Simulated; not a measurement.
Single-point calculation, with input and output: Zr16BO31 (part 1 of 3)

- system: Zr16BO31 (defect cell, 48 atoms in the cell)
- method: DFT PBE, scalar-relativistic, plane waves, PAW, spin-polarised

The structure derives from a Materials Project entry. Figures and captions count atoms from 1; the log counts them from 0 in places.

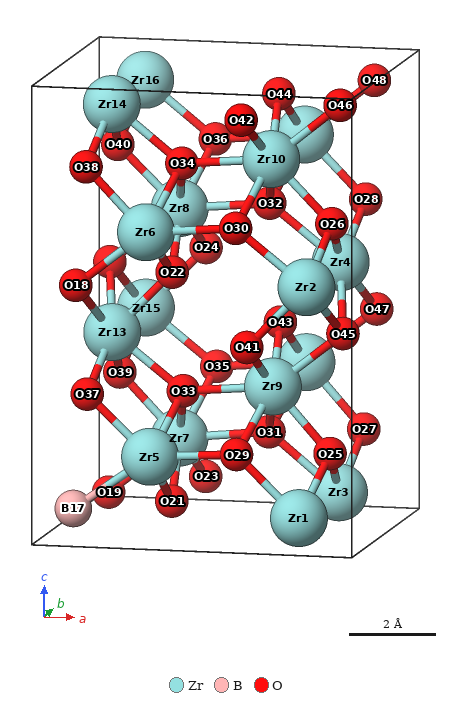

Figure 1. The structure (ball-and-stick view of the cell of the calculation, seen slightly off an axis; atoms are numbered from 1 in the order of the input). An atom can appear more than once, as a periodic image.

Summary:

| quantity | value |
| --- | --- |
| outcome | converged |
| electrons treated | 381 |
| free energy | −84764.0304 eV |
| Fermi energy | 12.287 eV |
| gap on the k-point mesh | 0.64 eV |
| net moment of the cell | 3.00 μB |
| integrated absolute moment | 3.03 μB |
| largest force (length of the vector) | 0.034 eV/Å |
| hardware | 4 threads of Arm Neoverse V2, 24 GiB of memory available, shared host |
| wall time | 2.2 min (CPU time 8.8 min) |
| peak memory | 3 GiB |

The input:
```yaml
crystal:
  lattice:
    - [7.666092, 0.0, 0.0]
    - [0.0, 6.895578, 0.0]
    - [0.0, 0.0, 10.851681]
  atoms:
    - { symbol: Zr, position: [0.808801587, 0.1252757268, 0.0676952273], spin: 0.08 }
    - { symbol: Zr, position: [0.832136139, 0.1253470016, 0.5717111497] }
    - { symbol: Zr, position: [0.8280691432, 0.6252526789, 0.0706683112] }
    - { symbol: Zr, position: [0.8331229735, 0.6253314924, 0.5727363061] }
    - { symbol: Zr, position: [0.3436234236, 0.1252684708, 0.1883592935], spin: 0.1 }
    - { symbol: Zr, position: [0.3309210115, 0.1253547341, 0.6775394915] }
    - { symbol: Zr, position: [0.3300885988, 0.6252543457, 0.1761055157] }
    - { symbol: Zr, position: [0.3306067389, 0.6253234298, 0.6765705397] }
    - { symbol: Zr, position: [0.674072526, 0.3780762255, 0.3236730961] }
    - { symbol: Zr, position: [0.668908357, 0.3763881394, 0.8195282352] }
    - { symbol: Zr, position: [0.6740604216, 0.8725377788, 0.3236557155] }
    - { symbol: Zr, position: [0.668838271, 0.8741901685, 0.8195476608] }
    - { symbol: Zr, position: [0.1723352597, 0.3763913632, 0.4283807517] }
    - { symbol: Zr, position: [0.170515974, 0.378835715, 0.9252249511], spin: 0.06 }
    - { symbol: Zr, position: [0.1723162331, 0.8742006949, 0.4284013006] }
    - { symbol: Zr, position: [0.1704727552, 0.8717818268, 0.9252477112], spin: 0.06 }
    - { symbol: B, position: [0.1039646293, 0.1252362686, 0.0688335855], spin: 1.05 }
    - { symbol: O, position: [0.1114542588, 0.1252973569, 0.5556252315] }
    - { symbol: O, position: [0.1084856138, 0.6252682959, 0.0509608455] }
    - { symbol: O, position: [0.1122688249, 0.625334693, 0.5534033394] }
    - { symbol: O, position: [0.3586693686, 0.3750322448, 0.0652624732], spin: 0.08 }
    - { symbol: O, position: [0.3598914534, 0.3750641572, 0.5644034562] }
    - { symbol: O, position: [0.3586300484, 0.8754947256, 0.0652832407], spin: 0.08 }
    - { symbol: O, position: [0.3598771301, 0.8755978456, 0.5644021352] }
    - { symbol: O, position: [0.8528523392, 0.3764068056, 0.1826132257] }
    - { symbol: O, position: [0.85866419, 0.3751890054, 0.6839093258] }
    - { symbol: O, position: [0.8528502234, 0.8741383061, 0.1825855892] }
    - { symbol: O, position: [0.8585897118, 0.8754763953, 0.6839049552] }
    - { symbol: O, position: [0.6136623495, 0.1252719906, 0.2007684127] }
    - { symbol: O, position: [0.6107698689, 0.1253366113, 0.6937960473] }
    - { symbol: O, position: [0.6093411833, 0.6252775694, 0.1966053282] }
    - { symbol: O, position: [0.6116168526, 0.6253040042, 0.6949749849] }
    - { symbol: O, position: [0.3939439551, 0.3781204497, 0.3065184072] }
    - { symbol: O, position: [0.3895820786, 0.3783177151, 0.8023270822] }
    - { symbol: O, position: [0.3938964355, 0.872448894, 0.3065167286] }
    - { symbol: O, position: [0.3895150362, 0.8723083711, 0.8023548027] }
    - { symbol: O, position: [0.1474065827, 0.1253246191, 0.3194814653] }
    - { symbol: O, position: [0.1436263807, 0.1253593558, 0.8148431427] }
    - { symbol: O, position: [0.1434373029, 0.6252552522, 0.3138393718] }
    - { symbol: O, position: [0.1371940564, 0.6252878077, 0.8098630264] }
    - { symbol: O, position: [0.6456487086, 0.125342596, 0.4350636091] }
    - { symbol: O, position: [0.6281069361, 0.1252854614, 0.9301685802] }
    - { symbol: O, position: [0.6451068692, 0.6253045452, 0.4366273925] }
    - { symbol: O, position: [0.6402366135, 0.6252519754, 0.9343125925] }
    - { symbol: O, position: [0.8931385438, 0.3761925921, 0.4454637331] }
    - { symbol: O, position: [0.8851528543, 0.3722383075, 0.9432599527] }
    - { symbol: O, position: [0.8931071217, 0.8744479014, 0.4454381656] }
    - { symbol: O, position: [0.8851056057, 0.8782637294, 0.9432505019] }
magnetization:
  spin_polarized: true
basis:
  ecutwfc: 420
  fft_grid_basis: typed
kpoints:
  mp_grid: { grid: [2, 2, 1] }
hamiltonian:
  xc: pbe
  pseudopotentials: { kind: paw }
scf:
  occupations: { method: gaussian, width: 0.05 }
output:
  forces: true
  stress: false
  eigenvalues: true
  bader: true
  write_density: true
  volumetric_format: npy
  populations: true
```

Launch command:
```bash
dft run input.yaml --threads 4 --pin off --max-ram 10240MiB --backend cpu --events-out ev --progress --plain --runs-dir out
```

Output:
```
Warning: where an SCF of this run starts from atoms to list the orders of its open shells, B (site 16, from 0) starts with 1.00 μB on its 2p shell, in the place of the 1.05 μB that the deck gives it: its open shells can hold no more by Hund's first rule. To start from spheres of the given moment, type scf.initial_density.shell_occupations: []
Engine: dft, aarch64-unknown-linux-gnu
Pseudopotentials: kind: paw
Pseudopotential: Zr, paw, valence charge 12, recommended cutoff 420 eV (normal), Zr.paw
Pseudopotential: B, paw, valence charge 3, recommended cutoff 420 eV (normal), B.paw
Pseudopotential: O, paw, valence charge 6, recommended cutoff 420 eV (normal), O.paw
Functional definition: PBE
  parameter kappa = 0.804
  parameter beta = 0.06672455060314922
  exchange = pbe_x(kappa = kappa, mu = beta*pi^2/3)
  correlation = pbe_c(beta = beta)
Crystal: 48 atoms, lattice volume = 573.643 Å³
Basis set: ecut = 420 eV, 11187 PW (Γ), exchange–correlation on 108×96×150 points (8 copies of the dense FFT grid, shifted against one another)
Bands: 240, of which v1, the nominal top of the filled ones, is band 191 counted from 1 (190 counted from 0)
Symmetry: 1 space group operations
Space group: P1 (ITA 1), of the structure as read, at distance tolerance 8.3e-5 Å
Magnetic group: BNS 1.1 (UNI 1), of the structure as read, at distance tolerance 8.3e-5 Å
k-points: 4
Non-local potential: Zr, projectors of the file, l = 0: 3, l = 1: 2, l = 2: 2, l = 3: 2
Non-local potential: B, projectors of the file, l = 0: 2, l = 1: 2, l = 2: 1
Non-local potential: O, projectors of the file, l = 0: 2, l = 1: 2, l = 2: 1
PAW form: soft (Blöchl's): semilocal exchange-correlation on the pseudo side does not see the compensation charge
PAW one-centre angular grid: Zr, 590 points (default); XC on 64 Gauss nodes
PAW one-centre angular grid: B, 110 points (default); XC on 64 Gauss nodes
PAW one-centre angular grid: O, 110 points (default); XC on 64 Gauss nodes
Initial density: superposition of atomic densities (chi_scale 0.1, normalization cell, long waves kept (reshape's long-wave potential 0.47 eV rms))
Starting moments: Σ|m| = 1.51 μB on 7 of 48 sites
Initial wavefunctions: pseudopotential atomic-orbital guess
Functional: x = pbe(κ = 0.804, μ = 0.2195149727645171), c = pbe(β = 0.06672455060314922)
SCF iter   1: F=—  HF=-84762.427990 eV  |F-HF|=—  |Δ(HF+E_count)|=         —  Δρ=3.06e-2 (↑3.06e-2 ↓2.95e-2)  dr2=3.22e1  dr2_m=6.53e-2  M=1.573 μB ∫|m|=1.581 μB  β_m=0.30  ethr=3.10e-3  ⟨swp⟩=4.8  Hψ=7068  notcnv=0  defer=139
Mixer restart at iter 1: flushing history
preconditioner: auto → Resta (q_TF=auto, 2.548 Å⁻¹)  ε∞=4.0  [insulator: Δε(μ)=0.076 eV  Ē_g=16.712 eV  σ=0.050 eV  W_gap=0.72  n_scr=158 (ndim 8)  ℏωp=29.0 eV  f_vac=0.000  D(μ)=6.47/eV (n_scr^D=32)  ε∞_Penn≈4.0]
spin=Collinear: Resta preconditioning applied to the charge; magnetization (m = ρ↑ − ρ↓) channel mixes plain (no charge-response kernel on spin).
SCF iter   2: F=—  HF=-84761.625539 eV  |F-HF|=—  |Δ(HF+E_count)|=   8.02e-1  Δρ=2.34e-2 (↑2.34e-2 ↓1.94e-2)  dr2=1.45e1  dr2_m=2.66e-1  M=2.987 μB ∫|m|=2.990 μB  β_m=0.55  ethr=3.10e-3  ⟨swp⟩=2.0  Hψ=3028  notcnv=0  defer=340
SCF iter   3: F=—  HF=-84763.848940 eV  |F-HF|=—  |Δ(HF+E_count)|=    2.22e0  Δρ=7.95e-3 (↑7.72e-3 ↓7.95e-3)  dr2=1.58e0  dr2_m=3.32e-2  M=3.000 μB ∫|m|=3.036 μB  β_m=0.58  ethr=3.10e-3  ⟨swp⟩=2.6  Hψ=2899  notcnv=0  defer=344
SCF iter   4: F=—  HF=-84763.938742 eV  |F-HF|=—  |Δ(HF+E_count)|=   8.98e-2  Δρ=4.64e-3 (↑4.64e-3 ↓4.06e-3)  dr2=2.76e-1  dr2_m=3.04e-2  M=3.000 μB ∫|m|=3.041 μB  β_m=0.73  ethr=4.15e-4  ⟨swp⟩=2.8  Hψ=3034  notcnv=0  defer=337
SCF iter   5: F=—  HF=-84764.021280 eV  |F-HF|=—  |Δ(HF+E_count)|=   8.25e-2  Δρ=2.46e-3 (↑2.39e-3 ↓2.46e-3)  dr2=1.28e-1  dr2_m=2.55e-3  M=3.000 μB ∫|m|=3.033 μB  β_m=0.71  ethr=7.24e-5  ⟨swp⟩=2.1  Hψ=2935  notcnv=0  defer=338
SCF iter   6: F=—  HF=-84764.023499 eV  |F-HF|=—  |Δ(HF+E_count)|=   2.22e-3  Δρ=6.13e-4 (↑6.13e-4 ↓6.12e-4)  dr2=7.51e-3  dr2_m=8.08e-5  M=3.000 μB ∫|m|=3.030 μB  β_m=0.74  ethr=3.37e-5  ⟨swp⟩=2.0  Hψ=2892  notcnv=0  defer=338
SCF iter   7: F=—  HF=-84764.028981 eV  |F-HF|=—  |Δ(HF+E_count)|=   5.48e-3  Δρ=3.43e-4 (↑3.43e-4 ↓3.35e-4)  dr2=2.38e-3  dr2_m=2.88e-5  M=3.000 μB ∫|m|=3.029 μB  β_m=0.71  ethr=1.97e-6  ⟨swp⟩=2.0  Hψ=2930  notcnv=0  defer=338
SCF iter   8: F=—  HF=-84764.030558 eV  |F-HF|=—  |Δ(HF+E_count)|=   1.58e-3  Δρ=1.07e-4 (↑9.71e-5 ↓1.07e-4)  dr2=1.88e-4  dr2_m=6.07e-6  M=3.000 μB ∫|m|=3.028 μB  β_m=0.81  ethr=6.24e-7  ⟨swp⟩=2.0  Hψ=2928  notcnv=0  defer=338
SCF iter   9: F=—  HF=-84764.030806 eV  |F-HF|=—  |Δ(HF+E_count)|=   2.48e-4  Δρ=3.92e-5 (↑3.84e-5 ↓3.92e-5)  dr2=2.91e-5  dr2_m=3.36e-7  M=3.000 μB ∫|m|=3.028 μB  β_m=0.82  ethr=4.92e-8  ⟨swp⟩=2.0  Hψ=2951  notcnv=0  defer=338
SCF iter  10: F=—  HF=-84764.030404 eV  |F-HF|=—  |Δ(HF+E_count)|=   4.02e-4  Δρ=2.90e-5 (↑2.86e-5 ↓2.90e-5)  dr2=1.53e-5  dr2_m=4.48e-8  M=3.000 μB ∫|m|=3.028 μB  β_m=0.69  ethr=7.64e-9  ⟨swp⟩=2.0  Hψ=3288  notcnv=0  defer=338
SCF iter  11: F=—  HF=-84764.030404 eV  |F-HF|=—  |Δ(HF+E_count)|=   2.36e-8  Δρ=7.65e-6 (↑6.71e-6 ↓7.65e-6)  dr2=8.44e-7  dr2_m=1.25e-8  M=3.000 μB ∫|m|=3.028 μB  β_m=0.85  ethr=4.02e-9  ⟨swp⟩=2.0  Hψ=2780  notcnv=0  defer=338
SCF iter  12: F=—  HF=-84764.030405 eV  |F-HF|=—  |Δ(HF+E_count)|=   1.25e-6  Δρ=4.83e-6 (↑4.83e-6 ↓4.61e-6)  dr2=3.91e-7  dr2_m=1.26e-9  M=3.000 μB ∫|m|=3.028 μB  β_m=0.72  ethr=2.22e-10  ⟨swp⟩=2.0  Hψ=2930  notcnv=0  defer=338
SCF iter  13: F=-84764.030405 eV  HF=-84764.030405 eV  |F-HF|=5.82e-10  |Δ(HF+E_count)|=   4.99e-8  Δρ=1.22e-6 (↑1.17e-6 ↓1.22e-6)  dr2=2.80e-8  dr2_m=3.74e-10  M=3.000 μB ∫|m|=3.028 μB  ethr=2.62e-11  ⟨swp⟩=11.5  Hψ=10055  notcnv=0
SCF 1 converged in 13 iterations: F = -84764.030405 eV  dr2 = 2.80e-8
  greatest PAW one-centre occupation: 0.996 electrons in one spin orbital (limit 2), on the Zr atom at site 0 (counted from 0), in its partial waves of l = 0
```

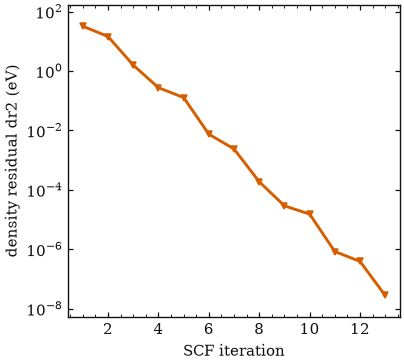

Figure 2. Convergence of the self-consistent field: density residual dr2 against the SCF iteration. The residual falls at every step.

```
SCF converged after 13 iterations
Magnetization: 3.0000 μB (192.0000 up, 189.0000 down)
Absolute magnetization: 3.0298 μB (∫|ρ↑−ρ↓|, with the PAW one-centre terms)
Spin contamination: 0.0067 ħ² per cell (⟨S²⟩ above its minimum at these occupations)
Per-site moments (μB) at R_I (Å): [(0.08234934218773082, 0.8399297438662455), (0.0003201266478435829, 0.8496600716784651), (0.0037238158352520204, 0.8516811711350218), (0.0001540054050253105, 0.8512951012171172), (0.09804649792778672, 0.854114093120073), (0.003960945860247224, 0.8535461044311812), (0.007132757027819939, 0.8535257043686644), (0.002012907481374895, 0.8544494605481266), (0.002948060542526187, 0.847551910344283), (0.0033788885009705585, 0.8535919307746395), (0.0029524133554384335, 0.8476061067392742), (0.0033760789102595507, 0.8536589532844824), (0.002285960246143924, 0.8500119010609613), (0.06287351870906907, 0.8643349203887783), (0.002280988984807305, 0.8499530641071207), (0.06304546640040401, 0.8643337521046043), (1.04878611121337, 0.9276964100910717), (0.004096265014674986, 0.8828760448331179), (0.0014528718042203614, 0.8911278674285275), (0.0032023661504273376, 0.8835615223769948), (0.08106138218107345, 0.8643349203887783), (-5.247927557202073e-5, 0.8500119010609613), (0.08112567193067474, 0.8643337521046043), (-5.283474831514986e-5, 0.8499530641071207), (0.025207300552480508, 0.847551910344283), (0.0007199085814693847, 0.8535919307746395), (0.025240567023152475, 0.8476061067392742), (0.0007197856549909134, 0.8536589532844824), (0.028686632345122465, 0.855738814626341), (0.0014487349452241057, 0.887942537279589), (0.00617147704799111, 0.8878250859627886), (0.000191164475655738, 0.8888476739279524), (0.002773639539723877, 0.8880811783213837), (0.0030787805056540596, 0.8846130779585992), (0.0027737927984235215, 0.8880715640202294), (0.0030868028109146545, 0.8845403143127406), (0.03665199927382998, 0.854114093120073), (0.0414171605479447, 0.8535461044311812), (0.00039869838010208507, 0.8535257043686644), (0.035187069839573454, 0.8544494605481266), (0.0014689184625229948, 0.8496600716784651), (0.022535410431971405, 0.8399297438662455), (0.0006771249971245234, 0.8512951012171172), (0.005768427879259143, 0.8516811711350218), (0.0006547968161333119, 0.8815541814507709), (0.03615842597506597, 0.8800656501913973), (0.0006547619167941963, 0.8814839752296649), (0.03615772279989729, 0.8800375445458425)]
Free energy (F): -84764.030405 eV
Harris-Foulkes:  -84764.030405 eV  (|F-HF|=5.82e-10)
Internal energy: -84764.030405 eV  (E = F + TS)
E sigma→0 (E₀):  -84764.030405 eV
Fermi energy:    12.286501 eV
--- Per-component energies (eV) ---
  E_band       = -1551.664775
  E_kinetic    = 10879.307721
  E_local      = -21049.939030  (includes V_loc(G=0)·N_el)
  E_nonlocal   = 2713.612063
  E_hartree    = 7170.191139
  E_xc         = -4947.433687
  E_vxc        = -6065.685992  (∫ρ·V_xc dr)
  E_paw        = -52224.590344  (= ΣΔE_a)
  E_vpaw       = -2369.426641  (= ΣTr[D̂ρ^β])
  E_aug_tail   = 0.077250  (compensation charges beyond the density's cutoff)
  E_ewald      = -27305.255518
  E_smearing   = -0.000000  (= −TS)
  E_closure    = 0.000000  (closes the sum)
  Σ components = -84764.030405   (vs F -84764.030405, Δ=0.00e0)
--- Forces (eV/Å), atoms counted from 1 ---
  atom   1  Zr     0.00552409    -0.00024134     0.01210977
  atom   2  Zr     0.00066125    -0.00232747    -0.01103486
  atom   3  Zr     0.00941792     0.00119092     0.00532663
  atom   4  Zr     0.00602743     0.00043457    -0.01074153
  atom   5  Zr     0.01975889     0.00105520     0.00022036
  atom   6  Zr    -0.00709273    -0.00235803     0.00563293
  atom   7  Zr    -0.00064448     0.00076630    -0.00188977
  atom   8  Zr    -0.00521249     0.00026884     0.00513753
  atom   9  Zr     0.00060668    -0.00366561    -0.01957697
  atom  10  Zr     0.00279156    -0.00013067     0.01806191
  atom  11  Zr     0.00087805     0.00304091    -0.01882496
  atom  12  Zr     0.00657791     0.00014397     0.01572221
  atom  13  Zr     0.00081678     0.00118373    -0.01629505
  atom  14  Zr     0.00248964    -0.00137369     0.02732339
  atom  15  Zr     0.00137615     0.00010245    -0.01946649
  atom  16  Zr     0.00246769    -0.00151134     0.02357632
  atom  17  B     -0.02968428     0.00307444    -0.01651680
  atom  18  O     -0.00565244     0.00067910     0.00535181
  atom  19  O     -0.00049692     0.00046950    -0.01340069
  atom  20  O     -0.00188420    -0.00029508     0.00999494
  atom  21  O     -0.00923424    -0.00481149    -0.00781045
  atom  22  O     -0.00111981    -0.00083625     0.00597135
  atom  23  O     -0.00712103     0.00568624    -0.00988338
  atom  24  O      0.00127715    -0.00013516     0.00786775
  atom  25  O     -0.00219425    -0.00270737     0.00484438
  atom  26  O      0.00259300    -0.00090861    -0.00070809
  atom  27  O     -0.00321855     0.00233134     0.00801943
  atom  28  O      0.00416813     0.00006611    -0.00037813
  atom  29  O     -0.00190267     0.00006374     0.00603025
  atom  30  O     -0.00176122    -0.00077316    -0.00543271
  atom  31  O      0.00472004     0.00126124     0.00426035
  atom  32  O     -0.00120054     0.00022999    -0.00465274
  atom  33  O     -0.00244815    -0.00436229     0.00358951
  atom  34  O      0.00687551     0.00228651    -0.00503732
  atom  35  O      0.00024553     0.00399911     0.00476386
  atom  36  O      0.01092306    -0.00148072    -0.00763140
  atom  37  O     -0.00733588    -0.00213558     0.00252178
  atom  38  O     -0.00293089    -0.00345396    -0.00836146
  atom  39  O     -0.00165312     0.00222480     0.01378563
  atom  40  O     -0.00051528     0.00064360    -0.01665490
  atom  41  O      0.00267188    -0.00258006     0.01427016
  atom  42  O     -0.00051273     0.00039771    -0.01340999
  atom  43  O      0.00264749     0.00066616     0.01719224
  atom  44  O     -0.00367443     0.00119984    -0.02198425
  atom  45  O      0.00038430    -0.00164773     0.00933255
  atom  46  O     -0.00155169    -0.00421859    -0.00600653
  atom  47  O      0.00223341     0.00174001     0.01094102
  atom  48  O      0.00081341     0.00674800    -0.00609167
  max |Σ_I F_I| component: 9.51e-5 eV/Å
--- Band table (eV; the first three rows and the last of 8) ---
```
